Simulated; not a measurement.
Al: geometry relaxation

System: Al (R-3m, 1 atom in the cell).
Method: DFT r2SCAN, scalar-relativistic, plane waves, PAW, no spin polarisation.

The structure derives from an entry of the Crystallography Open Database. It belongs to a series of runs on one base structure; here: film's bulk on the substrate's plane, third vector and atoms relaxed. Figures and captions count atoms from 1; the log counts them from 0 in places.

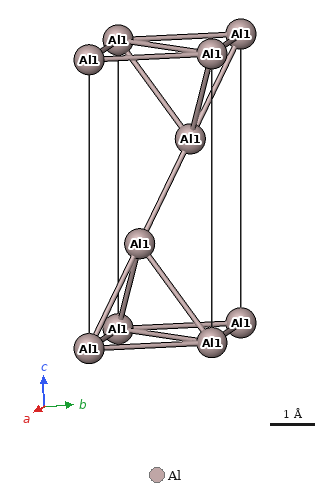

Fig. 1: The input geometry (ball-and-stick view of the cell 3 times as large as that of the calculation, set on its symmetry axes, seen slightly off an axis; atoms are numbered from 1 in the order of the input). An atom can appear more than once, as a periodic image. Near neighbours in the periodic cell (some may lie outside the picture): Al has 12 Al at 2.78 to 2.92 Å.

Input
```yaml
crystal:
  lattice:
    - [2.9162060727, 0.0, 0.0]
    - [-1.4581030364, 2.5255085417, 0.0]
    - [1.4581030364, 0.8418361806, 2.2164595089]
  atoms:
    - { symbol: Al, position: [0.0, 0.0, 0.0] }
basis:
  ecutwfc: 500
kpoints:
  mp_grid: { grid: [12, 12, 15] }
hamiltonian:
  xc: r2scan
scf:
  occupations: { method: gaussian, width: 0.1 }
output:
  forces: true
  stress: true
  eigenvalues: true
  write_density: true
  write_potential: true
  elf: true
  volumetric_format: npy
relax:
  adjacent_minimum: "off"
  f_tol: 0.01
  max_steps: 50
  cell: { fix: [a, b, gamma], stress_tol: 0.1 }
```

Machine: 2 threads of Arm Neoverse V1, 24 GiB of memory available, shared host.

Launch command:
```bash
dft run input.yaml --threads 2 --pin off --max-ram 5120MiB --backend cpu --events-out ev --progress --plain --runs-dir out
```

Log
```
Warning: crystal.symmetry: narrowed to the stabiliser of the k-point mesh — unitary ops 12 → 4; excluded 8 operations that carry a point of the 12×12×15 mesh (shift [0, 0, 0]) off the mesh (the run samples exactly the mesh kpoints.mp_grid names, as under crystal.symmetry.detect: false, and its converged state has the mesh's symmetry, not the crystal's; ε∞, the Born charges and the force constants of a linear response (`dielectric:` by the response, `phonons.method: dfpt`) are averaged over those of the crystal's operations that the state keeps within a tolerance, where `mesh_tensors`, `unaveraged_element` or `gamma_mean_max_change_ev_ang2` stands beside them; a row that `dielectric.field_direction` solves alone is averaged likewise, with nothing beside; a Γ-centred mesh of equal divisions is mapped onto itself by every operation and keeps the whole group, as does a half-shifted one under kpoints.further_shifts: images)
Engine: dft, aarch64-unknown-linux-gnu
Pseudopotentials: kind: paw
Pseudopotential: Al, paw, valence charge 3, recommended cutoff 500 eV (meta_gga), Al.paw
Functional definition: r2SCAN
  parameter k0 = 0.174
  parameter k1 = 0.065
  parameter a1 = 4.9479
  exchange = r2scan_x(k0 = k0, k1 = k1, a1 = a1)
  correlation = r2scan_c
Crystal: 1 atoms, lattice volume = 16.324 Å³
Basis set: ecut = 500 eV, 405 PW (Γ), exchange–correlation on 96×96×96 points (64 copies of the dense FFT grid, shifted against one another)
Bands: 6, of which v1, the nominal top of the filled ones, is band 2 counted from 1 (1 counted from 0)
Symmetry: 4 space group operations
k-points: 589 of 2160
Non-local potential: Al, projectors of the file, l = 0: 2, l = 1: 2, l = 2: 1
PAW form: soft (Blöchl's): semilocal exchange-correlation on the pseudo side does not see the compensation charge
PAW frozen core: Al, regenerated for the run's functional (the file was generated under x = pbe(κ = 0.804, μ = 0.2195149727645171), c = pbe(β = 0.06672455060314922))
PAW one-centre angular grid: Al, 302 points (default); XC on 160 Gauss nodes
Initial density: superposition of atomic densities (neutral atoms: chi_scale 0, normalization atom), corrected by the library's trained network
Initial wavefunctions: pseudopotential atomic-orbital guess
Functional: x = r2scan, c = r2scan; τ floored in thin density (d = 2e-4 eV/Å³)
SCF iter   1: F=—  HF=-540.394649 eV  |F-HF|=—  |Δ(HF+E_count)|=         —  Δρ=3.35e-3  dr2=2.02e-3  dr2_τ=4.50e-3  ethr=1.77e-3  ⟨swp⟩=4.8  Hψ=30890  notcnv=0
preconditioner: auto → none  [metal: Δε(μ)=0.071 eV  Ē_g=14.206 eV  σ=0.100 eV  W_gap=0.34  n_scr=0 (ndim 8)  ℏωp=15.9 eV  f_vac=0.000  D(μ)=0.25/eV (n_scr^D=0)]
SCF iter   2: F=—  HF=-540.402380 eV  |F-HF|=—  |Δ(HF+E_count)|=   7.73e-3  Δρ=2.27e-3  dr2=9.25e-4  dr2_τ=2.49e-6  ethr=6.75e-5  ⟨swp⟩=2.0  Hψ=11514  notcnv=0  defer=266
SCF iter   3: F=—  HF=-540.402329 eV  |F-HF|=—  |Δ(HF+E_count)|=   5.15e-5  Δρ=1.03e-3  dr2=1.87e-4  dr2_τ=5.61e-7  ethr=3.08e-5  ⟨swp⟩=1.0  Hψ=3267  notcnv=0  defer=266
SCF iter   4: F=—  HF=-540.402319 eV  |F-HF|=—  |Δ(HF+E_count)|=   9.67e-6  Δρ=3.52e-4  dr2=2.09e-5  dr2_τ=3.14e-8  ethr=6.22e-6  ⟨swp⟩=1.0  Hψ=3267  notcnv=0  defer=266
SCF iter   5: F=—  HF=-540.402319 eV  |F-HF|=—  |Δ(HF+E_count)|=   3.58e-7  Δρ=6.29e-5  dr2=6.51e-7  dr2_τ=8.31e-10  ethr=6.97e-7  ⟨swp⟩=1.0  Hψ=3267  notcnv=0  defer=266
SCF iter   6: F=-540.402319 eV  HF=-540.402319 eV  |F-HF|=1.26e-9  |Δ(HF+E_count)|=   4.40e-8  Δρ=7.69e-6  dr2=9.66e-9  dr2_τ=1.77e-11  ethr=3.33e-9  ⟨swp⟩=8.5  Hψ=20484  notcnv=0
SCF 1 converged in 6 iterations: F = -540.402319 eV  dr2 = 9.66e-9
  greatest PAW one-centre occupation: 0.437 electrons in one spin orbital (limit 2), on the Al atom at site 0 (counted from 0), in its partial waves of l = 0
relax step   1: F+E_penalty+E_count = -540.40231874 eV  Δ(F+E_penalty+E_count) = +0.000e0 eV  max|allowed force component| = 0.000e0 eV/Å  Δτ_max = 0.0000 Å  P = -1.598 GPa  Ω = 16.324 Å³  fix = [a, b, gamma]  reactions: a -4.771, b -3.186 GPa; gamma +0.915 GPa/rad  (6 SCF iters, dr2 threshold 1.00e-7 eV, accepted)
Crystal: 1 atoms, lattice volume = 16.585 Å³
Basis set: ecut = 500 eV, 427 PW (Γ), exchange–correlation on 96×96×96 points (64 copies of the dense FFT grid, shifted against one another)
Initial density: handed on by an earlier stage of this run
Initial wavefunctions: those handed on with the density
iter 1 solved again at ethr=3.63e-6 eV; its pass at ethr=3.10e-3 eV (dr2=1.09e-4 eV) is discarded
SCF iter   1: F=—  HF=-540.404820 eV  |F-HF|=—  |Δ(HF+E_count)|=         —  Δρ=7.54e-4  dr2=1.04e-4  dr2_τ=2.23e-5  ethr=3.63e-6  ⟨swp⟩=2.3  Hψ=36178  notcnv=0
preconditioner: auto → none  [metal: Δε(μ)=0.041 eV  Ē_g=14.069 eV  σ=0.100 eV  W_gap=0.22  n_scr=0 (ndim 8)  ℏωp=15.8 eV  f_vac=0.000  D(μ)=0.30/eV (n_scr^D=0)]
SCF iter   2: F=—  HF=-540.404797 eV  |F-HF|=—  |Δ(HF+E_count)|=   2.29e-5  Δρ=3.60e-4  dr2=2.31e-5  dr2_τ=9.00e-8  ethr=3.47e-6  ⟨swp⟩=2.0  Hψ=4413  notcnv=0
SCF iter   3: F=—  HF=-540.404787 eV  |F-HF|=—  |Δ(HF+E_count)|=   9.37e-6  Δρ=1.87e-5  dr2=4.14e-8  dr2_τ=2.32e-9  ethr=3.33e-9  ⟨swp⟩=7.0  Hψ=21266  notcnv=0
SCF iter   4: F=-540.404787 eV  HF=-540.404787 eV  |F-HF|=3.85e-9  |Δ(HF+E_count)|=   4.10e-8  Δρ=7.26e-6  dr2=6.13e-9  dr2_τ=4.80e-11  ethr=1.38e-9  ⟨swp⟩=4.0  Hψ=12420  notcnv=0
SCF 2 converged in 4 iterations: F = -540.404787 eV  dr2 = 6.13e-9
  greatest PAW one-centre occupation: 0.436 electrons in one spin orbital (limit 2), on the Al atom at site 0 (counted from 0), in its partial waves of l = 0
relax step   2: F+E_penalty+E_count = -540.40478735 eV  Δ(F+E_penalty+E_count) = -2.469e-3 eV  max|allowed force component| = 0.000e0 eV/Å  Δτ_max = 0.0000 Å  P = -3.087 GPa  Ω = 16.585 Å³  energy of the carried Pulay correction = -5.189e-6 eV  fix = [a, b, gamma]  reactions: a -5.713, b -3.781 GPa; gamma +1.115 GPa/rad  (4 SCF iters, dr2 threshold 1.00e-7 eV, accepted)
Crystal: 1 atoms, lattice volume = 16.615 Å³
Basis set: ecut = 500 eV, 423 PW (Γ), exchange–correlation on 96×96×96 points (64 copies of the dense FFT grid, shifted against one another)
iter 1 solved again at ethr=1.37e-7 eV; its pass at ethr=3.10e-3 eV (dr2=4.11e-6 eV) is discarded
SCF iter   1: F=—  HF=-540.404890 eV  |F-HF|=—  |Δ(HF+E_count)|=         —  Δρ=1.44e-4  dr2=3.88e-6  dr2_τ=3.66e-7  ethr=1.37e-7  ⟨swp⟩=2.3  Hψ=33688  notcnv=0
preconditioner: auto → none  [metal: Δε(μ)=0.028 eV  Ē_g=14.053 eV  σ=0.100 eV  W_gap=0.15  n_scr=0 (ndim 8)  ℏωp=15.8 eV  f_vac=0.000  D(μ)=0.28/eV (n_scr^D=0)]
SCF iter   2: F=—  HF=-540.404889 eV  |F-HF|=—  |Δ(HF+E_count)|=   7.20e-7  Δρ=6.54e-5  dr2=7.73e-7  dr2_τ=1.71e-9  ethr=1.29e-7  ⟨swp⟩=1.0  Hψ=3534  notcnv=0
SCF iter   3: F=-540.404889 eV  HF=-540.404889 eV  |F-HF|=7.35e-10  |Δ(HF+E_count)|=   1.92e-7  Δρ=3.53e-6  dr2=1.60e-9  dr2_τ=3.48e-11  ethr=3.33e-9  ⟨swp⟩=5.3  Hψ=13277  notcnv=0
SCF 3 converged in 3 iterations: F = -540.404889 eV  dr2 = 1.60e-9
relax step   3: F+E_penalty+E_count = -540.40488889 eV  Δ(F+E_penalty+E_count) = -1.015e-4 eV  max|allowed force component| = 0.000e0 eV/Å  Δτ_max = 0.0000 Å  P = -3.246 GPa  Ω = 16.615 Å³  energy of the carried Pulay correction = -5.780e-6 eV  fix = [a, b, gamma]  reactions: a -5.873, b -3.811 GPa; gamma +1.190 GPa/rad  (3 SCF iters, dr2 threshold 1.00e-7 eV, accepted)
Initial wavefunctions: pseudopotential atomic-orbital guess (no wavefunctions were taken with the density)
iter 1 solved again at ethr=3.96e-10 eV; its pass at ethr=3.10e-3 eV (dr2=1.19e-8 eV) is discarded
SCF iter   1: F=—  HF=-540.404894 eV  |F-HF|=—  |Δ(HF+E_count)|=         —  Δρ=9.75e-6  dr2=1.97e-9  dr2_τ=2.90e-10  ethr=3.96e-10  ⟨swp⟩=3.4  Hψ=42529  notcnv=0
preconditioner: auto → none  [metal: Δε(μ)=0.028 eV  Ē_g=14.052 eV  σ=0.100 eV  W_gap=0.15  n_scr=0 (ndim 8)  ℏωp=15.8 eV  f_vac=0.000  D(μ)=0.28/eV (n_scr^D=0)]
SCF iter   2: F=—  HF=-540.404894 eV  |F-HF|=—  |Δ(HF+E_count)|=   3.53e-8  Δρ=4.85e-6  dr2=3.95e-10  dr2_τ=2.42e-10  ethr=6.58e-11  ⟨swp⟩=2.1  Hψ=4411  notcnv=0
SCF iter   3: F=-540.404894 eV  HF=-540.404894 eV  |F-HF|=3.59e-11  |Δ(HF+E_count)|=   1.19e-8  Δρ=2.67e-7  dr2=1.36e-12  dr2_τ=6.63e-13  ethr=1.33e-12  ⟨swp⟩=3.6  Hψ=13915  notcnv=0
SCF 4 converged in 3 iterations: F = -540.404894 eV  dr2 = 1.36e-12
relax step   4: F+E_penalty+E_count = -540.40489359 eV  Δ(F+E_penalty+E_count) = -4.706e-6 eV  max|allowed force component| = 0.000e0 eV/Å  Δτ_max = 0.0000 Å  P = -3.246 GPa  Ω = 16.615 Å³  fix = [a, b, gamma]  reactions: a -5.873, b -3.812 GPa; gamma +1.190 GPa/rad  stress off target by 6.04e-2 GPa on what of the cell is left free  SCF on the basis re-selected at this cell (its energy is not comparable with the rows above)  (3 SCF iters)
```

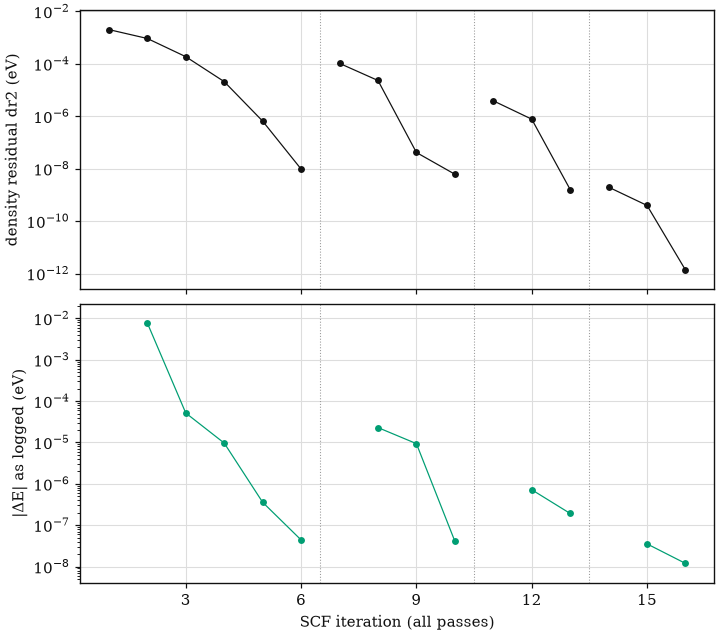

Fig. 2: Convergence of the self-consistent field: density residual dr2 and size of the energy change against the SCF iteration. The dotted lines part the SCF passes of the relaxation: geometry steps, rejected trials and re-solves on a re-selected basis. The passes take 6, 4, 3 and 3 iterations.

```
basis re-selected at this cell: Δ(F+E_penalty+E_count) = -4.706e-6 eV, ΔP = -0.001 GPa vs the last step (what re-selecting the basis moved, of the pressure what is left beyond the Pulay correction that the steps carried, after the strain that the cell walked since its last selection, with what the two solves' SCF thresholds leave and, on support functions, any second-order correction that the steps lacked; it is no measure of the basis error at this ecutwfc). This SCF's stress stands 6.04e-2 GPa from its target on what of the cell is left free (relax.cell.stress_tol is 1.00e-1 GPa) and its largest allowed force component is 0.00e0 eV/Å (relax.f_tol is 1.00e-2 eV/Å): within both
SCF converged after 3 iterations
Free energy (F): -540.404894 eV
Harris-Foulkes:  -540.404894 eV  (|F-HF|=3.59e-11)
Internal energy: -540.403517 eV  (E = F + TS)
E sigma→0 (E₀):  -540.404205 eV
Entropy (-TS):   -0.001376 eV (-1.376 meV/atom)
Fermi energy:    7.952488 eV
--- Per-component energies (eV) ---
  E_band       = 9.604605
  E_kinetic    = 22.867014
  E_local      = 10.114544  (includes V_loc(G=0)·N_el)
  E_nonlocal   = 9.540658
  E_hartree    = 0.120758
  E_xc         = -36.618551
  E_vxc        = -31.028654  (∫ρ·V_xc dr)
  E_paw        = -473.049721  (= ΣΔE_a)
  E_vpaw       = -3.351474  (= ΣTr[D̂ρ^β])
  E_aug_tail   = -0.000001  (compensation charges beyond the density's cutoff)
  E_vtau       = 1.221001  (kinetic-family band-sum trace: ∫τ·v_τ [+ j·A + Jᵃ·Aᵃ] dr)
  E_ewald      = -73.318111
  E_core_change = -0.060108  (= ΣΔE_core)
  E_smearing   = -0.001376  (= −TS)
  E_closure    = 0.000000  (closes the sum)
  Σ components = -540.404894   (vs F -540.404894, Δ=0.00e0)
--- Forces (eV/Å), atoms counted from 1 ---
  atom   1  Al    -0.00000000     0.00000000     0.00000000
  max |Σ_I F_I| component: 2.41e-35 eV/Å
--- Stress (GPa, compression-positive) ---
       -4.881513      -0.067270      -0.017333
       -0.067270      -4.803836      -0.010007
       -0.017333      -0.010007      -0.053581
  P = ⅓ Tr σ = -3.2463 GPa (-32.463 kbar)
--- Band table (eV; the first three rows and the last of 589) ---
  k-point 0: bands = ["-3.8891", "20.5523", "20.5534", "22.2924", "22.4089", "22.4108"]
  k-point 1: bands = ["-3.7518", "20.1079", "20.1089", "20.5414", "23.0815", "23.0835"]
  k-point 2: bands = ["-3.3409", "17.6775", "19.4397", "19.4404", "23.0399", "24.4028"]
  k-point 588: bands = ["2.6531", "3.3892", "18.9305", "20.0737", "20.6386", "20.8272"]
--- Relaxed structure (3 steps of the walk, 3 accepted, 1 SCFs on fresh bases) ---
  F+E_penalty+E_count = -540.40489359 eV   max|allowed force component| = 0.000e0 eV/Å   (the final SCF, on the basis selected at the relaxed cell)
  cell:  # Å, volume = 16.6146 Å³
    - [2.9162060696516217, -1.7548989304962306e-9, -0.0001342373448157122]
    - [-1.4581030363955978, 2.525508541649892, 2.9379049781033214e-12]
    - [1.4580010074101413, 0.8417772741236098, 2.2558246366782924]
  atoms:
    - { symbol: Al, position: [0.0, 0.0, 0.0] }
```

Trajectory as extended XYZ (Å, eV, eV/Å), 4 frames, from step=1 to step=4
```
1
Lattice="2.9162 0.0000 0.0000 -1.4581 2.5255 0.0000 1.4581 0.8418 2.2165" Properties=species:S:1:pos:R:3:forces:R:3 step=1 energy=-540.40232 pressure_GPa=-1.60
Al    0.0000    0.0000    0.0000    0.0000   0.0000   0.0000
1
Lattice="2.9162 -0.0000 -0.0062 -1.4581 2.5255 0.0000 1.4534 0.8391 2.2477" Properties=species:S:1:pos:R:3:forces:R:3 step=2 energy=-540.40479 pressure_GPa=-3.09
Al    0.0000    0.0000    0.0000    0.0000   0.0000   0.0000
1
Lattice="2.9162 0.0000 -0.0001 -1.4581 2.5255 0.0000 1.4580 0.8418 2.2558" Properties=species:S:1:pos:R:3:forces:R:3 step=3 energy=-540.40489 pressure_GPa=-3.25
Al    0.0000    0.0000    0.0000    0.0000   0.0000   0.0000
1
Lattice="2.9162 0.0000 -0.0001 -1.4581 2.5255 0.0000 1.4580 0.8418 2.2558" Properties=species:S:1:pos:R:3:forces:R:3 step=4 energy=-540.40489 pressure_GPa=-3.25
Al    0.0000    0.0000    0.0000    0.0000   0.0000   0.0000
```

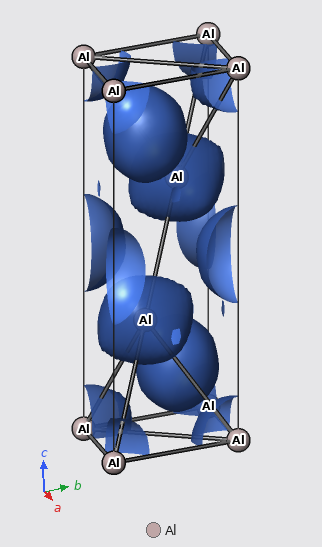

Fig. 3: Isosurface of the ELF at 0.45 (blue), seen slightly off an axis. Core shells and regions of very low density are left out. Sticks mark near contacts. The outline is the cell set on symmetry axes. Values along some short contacts: Al–Al (2.81 Å): the ELF peaks at about 0.65 between the atoms. Al–Al (2.92 Å): the ELF peaks at about 0.60 between the atoms. The fields are those of the smooth PAW valence density.

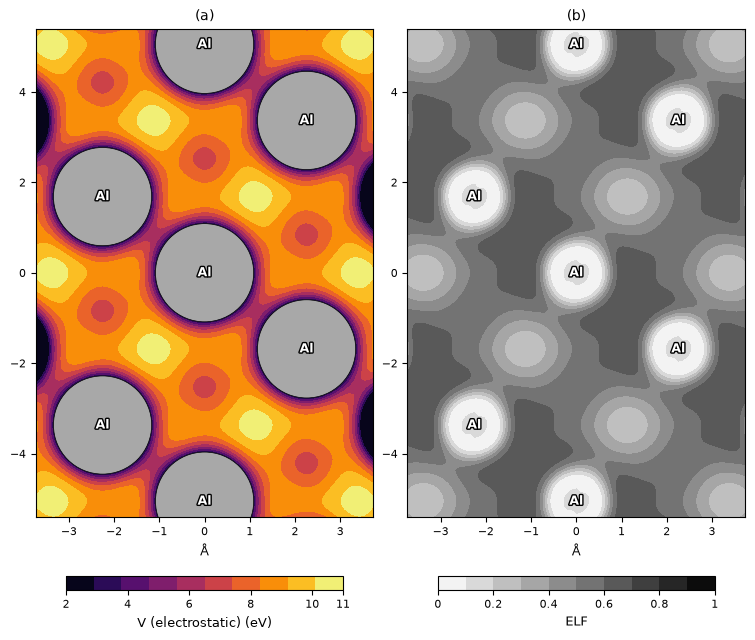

Fig. 4: (a) electrostatic potential (local pseudopotential plus Hartree) felt by an electron; (b) electron localisation function on the (110) plane of the conventional cell. Grey discs, where drawn, cover atomic cores. The section cuts through Al sites. Al–Al (2.81 Å): the ELF peaks at about 0.65 between the atoms. Outside the cores the potential energy rises away from the atoms and is highest about 2.0 Å from the nearest atoms; outside the discs it spans about 8 eV, and its zero is arbitrary.

Key numbers

| quantity | value |
| --- | --- |
| outcome | converged |
| space group (tolerance 0.01 Å) | R-3m (166) |
| electrons treated | 3 |
| free energy | −540.4049 eV |
| Fermi energy | 7.952 eV |
| gap on the k-point mesh | none (metallic) |
| pressure | −3.25 GPa |
| final volume | 16.61 Å³ |
| largest force (length of the vector) at the end | under 0.001 eV/Å |
| final cell | a = 2.916 Å, b = 2.916 Å, c = 2.815 Å, α = 90.00°, β = 58.81°, γ = 120.00° |
| wall time | 21 s (CPU time 41 s) |
| peak memory | 0.45 GiB |

Remarks

Warnings of the run: the k-point mesh lowers the symmetry that the run can use.
